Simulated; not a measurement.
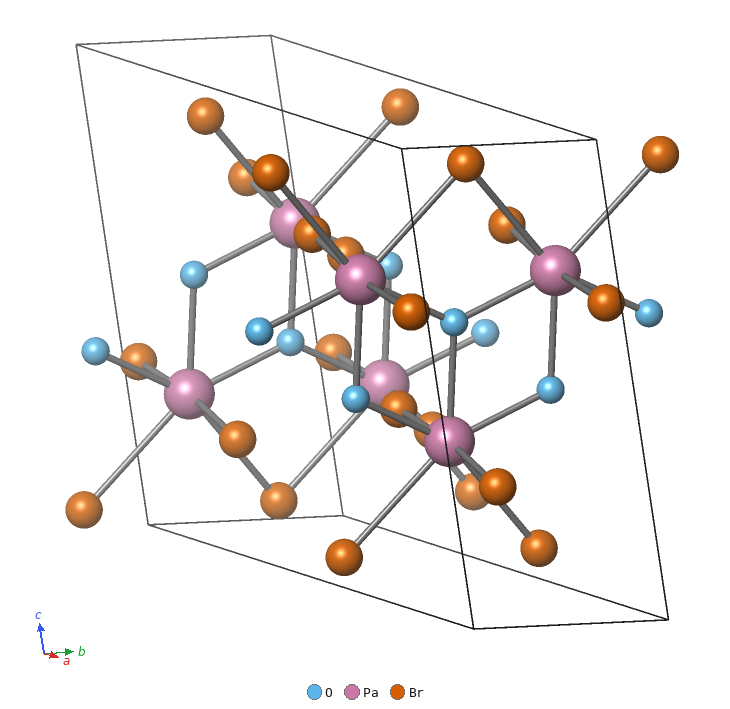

Structure drawing (ball-and-stick), viewed slightly off an axis. Lines trace the edges of the conventional unit cell. Some neighbours outside the box are added. Cell: a = 17.13 Å, b = 3.92 Å, c = 9.45 Å, α = 90.00°, β = 113.67°, γ = 90.00°.

About the cell: it is a structure as deposited in the Crystallography Open Database, scaled to 103.8 % of the listed volume, and it is unrelaxed. The program was used for an electronic-structure calculation on it.

> Describe the arrangement of the atoms.

Chemical formula PaBr₃O. It is base-centred monoclinic, space group C2/m (No. 12). With Z = 4, the cell contains 4 Pa, 12 Br, 4 O. O bonds to three Pa in a distorted trigonal planar arrangement at about 2.2 to 2.3 Å. The neighbours of Pa are four Br and three O (about 2.6 to 2.9 Å to Br, 2.2 to 2.3 Å to O). Br takes three kinds of site: 4i with one Pa at about 2.6 Å; 4i with two Pa in a bent arrangement at about 2.9 Å; 4i with one Pa at about 2.7 Å. The bonds build PaBr3O chains along [010].

Computational set-up: unnamed code, DFT, PAW plane waves, r2SCAN, an energy cutoff of 500 eV, k-points about 0.24 Å⁻¹ apart, Gaussian smearing of 0.014 eV, no spin polarisation.

> What does the calculation say: metal or gapped?

A semiconductor at this level, with a gap of 1.98 eV on the k-mesh.

> How are the electrons shared out in a Bader analysis?

Pa +2.68 e; Br -0.54 to -0.46 e; O -1.19 e.

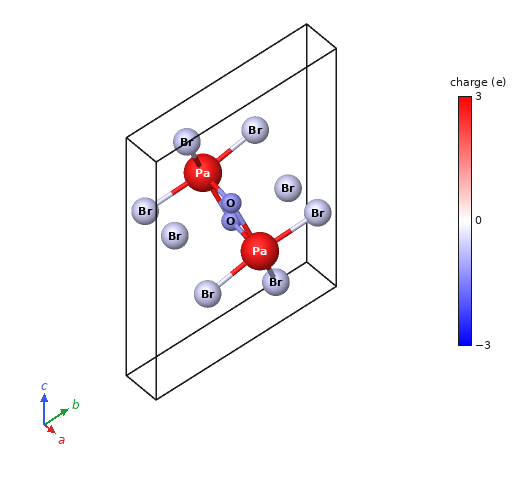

The atoms coloured by those charges. The run's cell of 10 atoms is drawn, so axes and origin can differ from the first picture.

> Do the forces and the stress vanish for this geometry?

No. The largest force is 0.85 eV/Å, on Pa. The pressure is 1.9 GPa, so the cell would expand. The stress isn't hydrostatic: its largest component is 2.8 GPa in size.

Cost: the run behind this (10 atoms in its input) took 2.6 min (wall time) on one thread (processor not recorded). The program was a development build.
